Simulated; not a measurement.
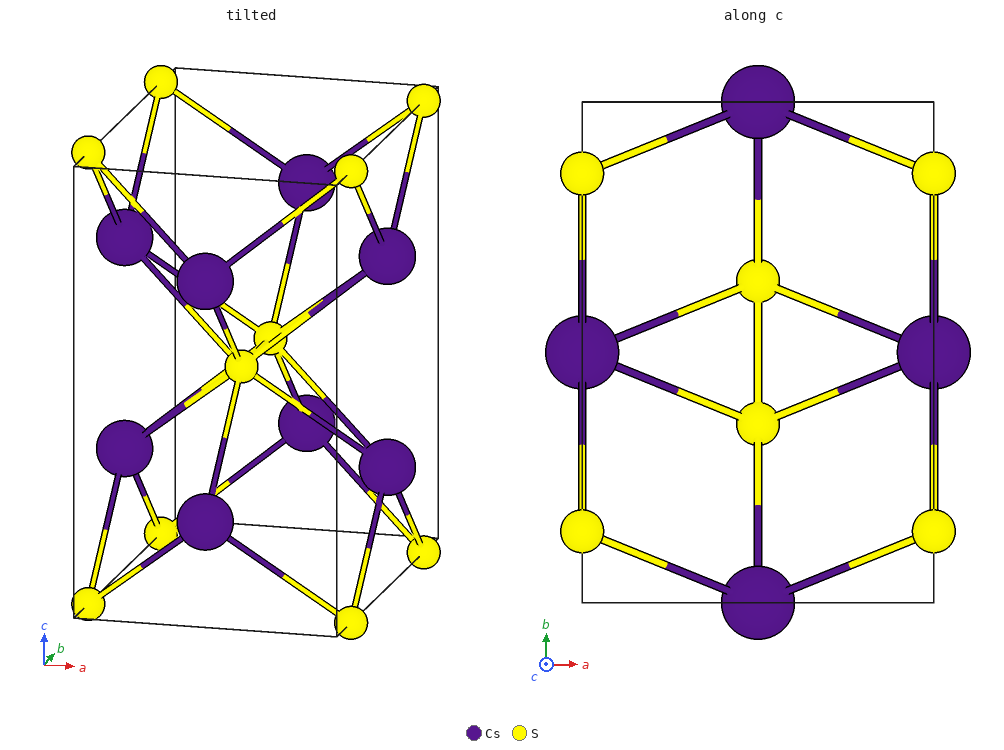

Structure drawing (ball-and-stick), viewed slightly off an axis and along the c axis. The edges of the conventional unit cell are marked. Cell: a = 5.20 Å, b = 7.41 Å, c = 8.94 Å, α = 90.00°, β = 90.00°, γ = 90.00°.

The structure was taken from a structure as deposited in the Crystallography Open Database, scaled to 101.9 % of the listed volume. This is the structure after a relaxation with the program, DFT, PAW plane waves, r2SCAN.

Q: In words:

A: The material is CsS. It belongs to space group Immm (No. 71) and has a body-centred orthorhombic lattice. In the cell are 4 Cs, 4 S, which makes 4 formula units. The coordination shell of Cs holds six S at about 3.5 to 3.6 Å. S is linked to six Cs and one S (about 3.5 to 3.6 Å to Cs, 2.1 Å to S). With all bonds counted the structure is a three-dimensional framework. Leaving out the bonds to Cs, what remains is separate S2 groups.

Level of theory and settings: unnamed code, DFT, PAW plane waves, r2SCAN, plane-wave cutoff 500 eV, k-points about 0.25 Å⁻¹ apart, Methfessel-Paxton smearing of 0.017 eV, no spin polarisation.

Q: Is the electronic structure metallic or gapped?

A: A semiconductor at this level, with a gap of 2.06 eV on the k-mesh.

Q: What are the atomic charges by Bader's partition?

A: Cs +0.80 e; S -0.80 e.

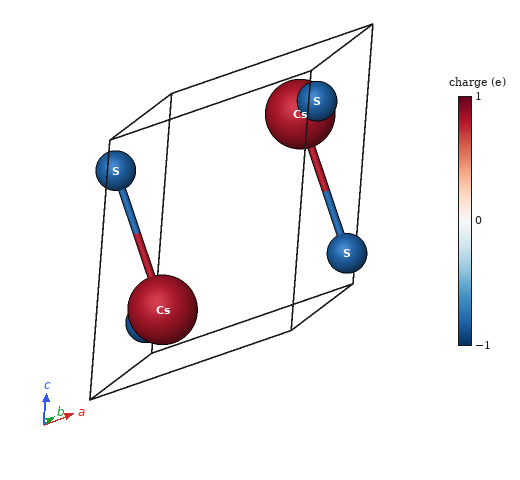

The atoms coloured by those charges. The run's cell of 4 atoms is drawn in a reduced setting, so axes and origin can differ from the first picture.

Q: Has the structure come to rest?

A: Yes. All forces vanish to within 0.01 eV/Å. The pressure is 0.0 GPa, close to zero.

Run time: the run behind this (4 atoms in its input) took 2.5 min (wall time) on 2 threads of Arm Neoverse V1. Command: `dft run input.yaml --threads 2 --pin off --max-ram 3584MiB --backend cpu --events-out ev --progress --plain --runs-dir out`. The host was shared, so the time is rough. The program was a development build.
